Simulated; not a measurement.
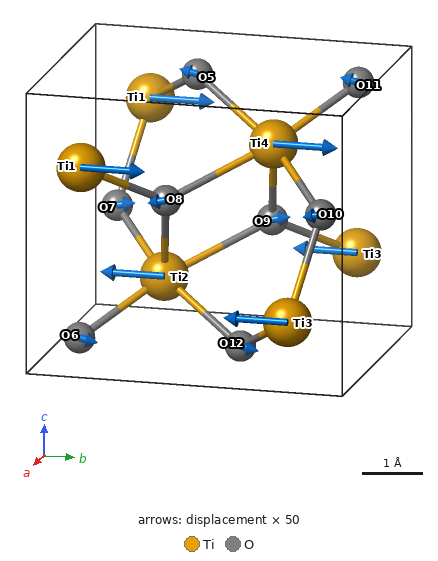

This is a relaxation of solid TiO$_{2}$ (set up in Pbcn). The starting structure is drawn; blue arrows show the displacements (the part carried along by the change of the cell is left out), magnified 50 times.

Style: ball-and-stick. Shown: the cell of the calculation, slightly off an axis.

The run lets cell and atoms move.

The calculation used Kohn-Sham DFT of a periodic cell, PBE, JTH PAW.

Input
```yaml
crystal:
  lattice:
    - [4.54534955, 0.0, 0.0]
    - [0.0, 5.51961944, 0.0]
    - [0.0, 0.0, 4.90919686]
  atoms:
    - { symbol: Ti, position: [0.0, 0.17299093, 0.75] }
    - { symbol: Ti, position: [0.5, 0.32700907, 0.25] }
    - { symbol: Ti, position: [0.0, 0.82700907, 0.25] }
    - { symbol: Ti, position: [0.5, 0.67299093, 0.75] }
    - { symbol: O, position: [0.27145062, 0.38172464, 0.91864908] }
    - { symbol: O, position: [0.77145062, 0.11827536, 0.08135092] }
    - { symbol: O, position: [0.22854938, 0.11827536, 0.41864908] }
    - { symbol: O, position: [0.72854938, 0.38172464, 0.58135092] }
    - { symbol: O, position: [0.27145062, 0.61827536, 0.41864908] }
    - { symbol: O, position: [0.77145062, 0.88172464, 0.58135092] }
    - { symbol: O, position: [0.22854938, 0.88172464, 0.91864908] }
    - { symbol: O, position: [0.72854938, 0.61827536, 0.08135092] }
hamiltonian:
  xc: pbe
  pseudopotentials: { kind: paw, source: jth }
kpoints:
  mp_grid: { grid: [6, 5, 6] }
scf:
  occupations: { method: fermi_dirac, width: 0.05 }
output:
  forces: true
  stress: true
  eigenvalues: true
relax:
  f_tol: 0.01
  max_steps: 40
  cell: { stress_tol: 0.05 }
```

Launched with:
```bash
dft run input.yaml --threads 4 --pin off --max-ram 11264MiB --backend cpu --events-out ev --progress --plain --runs-dir out
```

Which element moves most?

Titanium: up to 0.023 Å, against 0.007 Å for oxygen.

What did the optimiser do to the structure, and how much energy did it gain?

After 4 accepted moves (6 points after the start) the energy has fallen by 3.4 meV per atom. The largest force component goes from 0.1 to 0.0036 eV/Å. The pressure goes from 4.45 to 0.00 GPa. The line search rejected the trial step at point 3 of the run, counted from 0. At 1 point the geometry stayed and the basis and grid were re-selected for the new cell (energy shift of 0.1 meV per atom at most each time). The largest moves relative to the cell, 0.023 Å, are those of Ti1, Ti2, Ti3 and Ti4. Ti2 goes along −b. Largest moves by element: Ti 0.023 Å, O 0.007 Å. The drawn cell changes as follows: a 4.545 → 4.582 Å (+0.8 %), b 5.520 → 5.573 Å (+1.0 %), c 4.909 → 4.927 Å (+0.4 %); the volume changes by +2.1 %. Some distances before and after: Ti1–Ti3 3.110 → 3.156 Å, Ti1–O10 2.085 → 2.126 Å, Ti1–O6 1.954 → 1.965 Å. The space group stays Pbcn (No. 60).

Run time: the PBE cell relaxation behind this (12 atoms in its input) took 4 min on 4 threads of Arm Neoverse V1, with a peak memory of 2.1 GiB. The host was shared with other jobs. The program was a development build.
